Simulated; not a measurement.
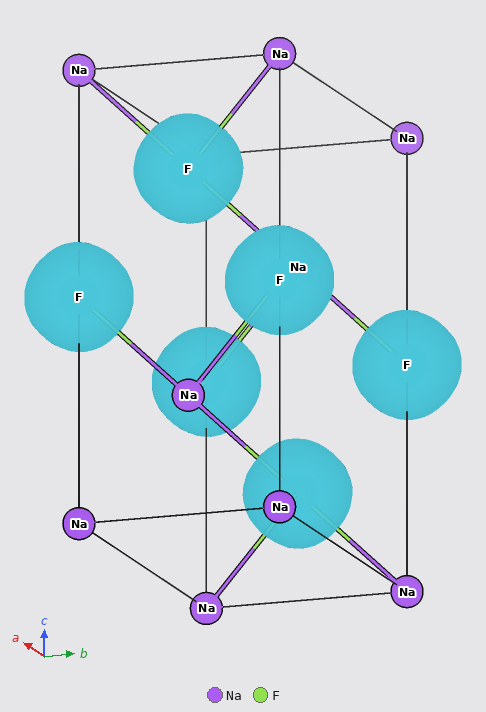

*NaF. Isosurface of the ELF at 0.7 (cyan), seen at an oblique angle. Only the valence region is drawn (cores and ρ < 0.01 e/Å³ removed). Sticks mark near contacts.*

Space group R-3m.

Theory: DFT PBEsol, scalar-relativistic, plane waves, PAW.

Core electrons are frozen (PAW), and the valence fields are smoothed inside the atomic spheres.

Input

```
crystal:
  lattice:
    - [0.1207710295, 2.3852278333, 2.3852278333]
    - [2.3852278333, 0.1207710295, 2.3852278333]
    - [2.3852278333, 2.3852278333, 0.1207710295]
  atoms:
    - { symbol: Na, position: [0.0, 0.0, 0.0] }
    - { symbol: F, position: [0.5, 0.5, 0.5] }
basis:
  ecutwfc: 420
kpoints:
  mp_grid: { grid: [10, 10, 10] }
hamiltonian:
  xc: pbesol
scf:
  occupations: { method: gaussian, width: 0.05 }
output:
  forces: true
  stress: true
  eigenvalues: true
  write_density: true
  write_potential: true
  elf: true
  volumetric_format: npy
```

Command:

```sh
dft run input.yaml --threads 1 --pin off --max-ram 2560MiB --backend cpu --events-out ev --progress --plain --runs-dir out
```

Below, planes, directions and counts refer to the conventional cell (a = 3.20 Å, b = 3.20 Å, c = 8.47 Å, α = 90.00°, β = 90.00°, γ = 120.00°).

### What do the ELF domains correspond to?

At this value the surface marks out three regions wrapped around F (the valence shell of each), counted in one cell of 6 atoms. Regions shared between cells count once. Along the contacts the grid gives the following. Na–F (2.33 Å): the ELF is about 0.05 at the midpoint; a closed-shell, largely ionic contact.

### Metal or insulator at this level of theory?

It is gapped, with a Kohn–Sham gap of 6.0 eV at the computed k-points (the band edges may lie off the mesh, which would make the gap smaller).

Time and hardware: the PBEsol single point behind this (2 atoms in its input) took 2.9 s of wall time on one thread of Arm Neoverse V1, with a peak memory of 0.29 GiB. The host was shared, so the time is rough. The program was a development build.
